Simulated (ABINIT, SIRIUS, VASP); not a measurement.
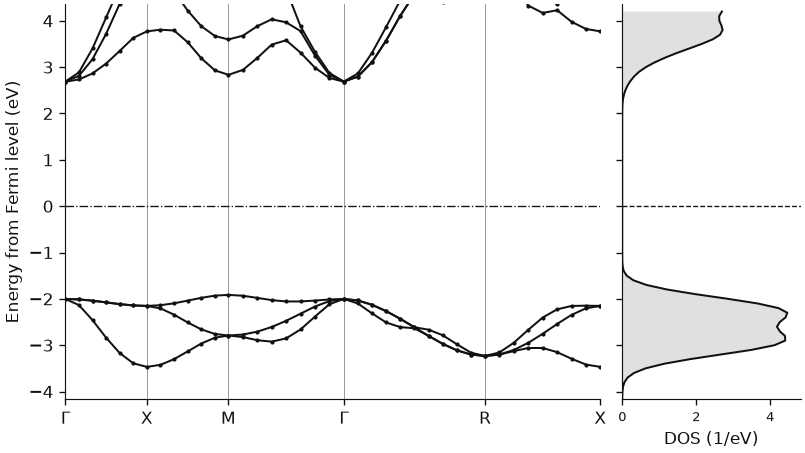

Band structure and density of states. Energies are counted from the Fermi level. The DOS curve is built from the levels of the k mesh with Gaussians 0.55 eV wide, which also blur the band edges; ripples of that width can come from the mesh.

Q: Which system does the plot belong to?
A. CsCl-type CsI, space group Pm-3m (No. 221), 2 atoms in the cell (cubic a = 4.567 Å); r2SCAN
B. rocksalt LiH, space group Fm-3m, 2 atoms in the primitive cell (cubic a = 4.074 Å); LDA
C. TiSb₂, space group I4/mcm, 6 atoms in the primitive cell (a = 6.637 Å, c = 5.715 Å (tetragonal axes)); PBEsol

A: A. The bands leave a gap. The gap along this path is 4.60 eV and indirect, from the valence-band top at M to the conduction-band bottom at Γ; the smallest direct gap is 4.69 eV, at Γ. At Γ the top valence band lies only 0.09 eV lower. The top valence level at M is a single band, not degenerate (spin aside). The direct gaps are 5.92 eV at X, 4.69 eV at Γ and 4.75 eV at M. A simple cubic lattice: the path Γ–X–M–Γ–R–X runs through the special points of its Brillouin zone.

Computed with ABINIT: r2SCAN, JTH PAW PBE v2.0, no spin polarisation, no spin-orbit coupling, 6×6×6 k mesh, 653 eV cutoff.

The PAW data sets were made with another functional. Spin-orbit coupling is left out, which matters for Cs and I. LDA, GGA and most meta-GGA functionals understate gaps.

Cost: 3 timed runs behind this (inputs of 2 to 6 atoms), on Arm Neoverse V2 or Intel Xeon Platinum 8488C (Sapphire Rapids). Among them: r2SCAN band structure in ABINIT, 42 s on 4 MPI ranks. Time covers all that its run computed. The hosts were shared with other jobs, which can slow a run.
